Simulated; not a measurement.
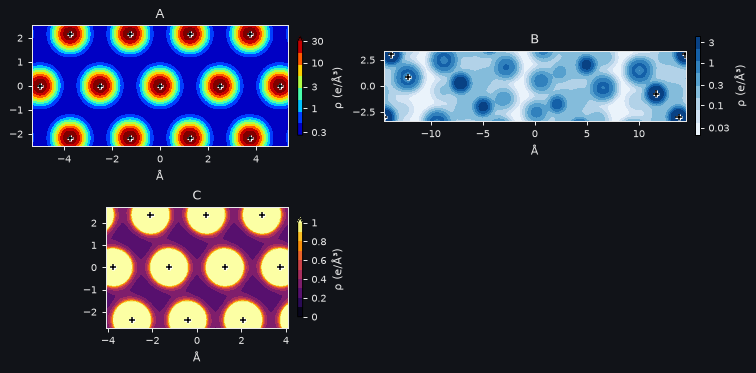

The valence pseudo-density of 3 systems, each on a plane through atoms (crosses mark nuclei in the plane).

The calculation used an electronic-structure code, DFT, PBE, PAW, plane waves, scalar-relativistic.

System 1: Ni, the (111) plane of the conventional cell. Space group Fm-3m; spin-polarised.

System 2: Fe, the (001) plane of the calculation cell. Space group Im-3m; computed pressure about −27 GPa in this cell; computed without spin polarisation.

System 3: ZrBr, the (111) plane of the conventional cell. Space group R-3m; not relaxed (largest force 0.6 eV/Å); computed pressure about 2 GPa in this cell.

```cif
data_structure
_symmetry_space_group_name_H-M 'P 1'
_symmetry_Int_Tables_number 1
_cell_length_a 3.5031
_cell_length_b 3.5031
_cell_length_c 28.0710
_cell_angle_alpha 90.000
_cell_angle_beta 90.000
_cell_angle_gamma 120.000
_cell_volume 298.33
loop_
_atom_site_label
_atom_site_type_symbol
_atom_site_fract_x
_atom_site_fract_y
_atom_site_fract_z
_atom_site_occupancy
Zr1 Zr 0.00000 0.00000 0.20920 1
Zr2 Zr 0.66667 0.33333 0.54253 1
Zr3 Zr 0.33333 0.66667 0.87587 1
Zr4 Zr 0.66667 0.33333 0.12413 1
Zr5 Zr 0.33333 0.66667 0.45747 1
Zr6 Zr 0.00000 0.00000 0.79080 1
Br1 Br 0.33333 0.66667 0.05837 1
Br2 Br 0.00000 0.00000 0.39170 1
Br3 Br 0.66667 0.33333 0.72503 1
Br4 Br 0.33333 0.66667 0.27497 1
Br5 Br 0.00000 0.00000 0.60830 1
Br6 Br 0.66667 0.33333 0.94163 1
```

Question: Which map belongs to which system?

Answer: Panel A is system 1, Ni: the plane holds Ni. Ni–Ni (2.50 Å): the density is about 0.31 e/Å³ at the midpoint. Panel B is system 3, ZrBr: the plane holds Zr and Br. Zr–Br (2.74 Å): ρ is about 0.32 e/Å³ halfway. Panel C is system 2, Fe: the plane holds Fe. Fe–Fe (2.50 Å): ρ is about 0.34 e/Å³ halfway.

Timing: 3 timed runs behind this took 1.4 to 10 s of wall time each, on 2 threads of Arm Neoverse V1 or Arm Neoverse V2. Launch command: `dft run input.yaml --threads 2 --pin off --max-ram 5120MiB --backend cpu --events-out ev --progress --plain --runs-dir out`. The hosts were shared with other jobs. The program was a development build.
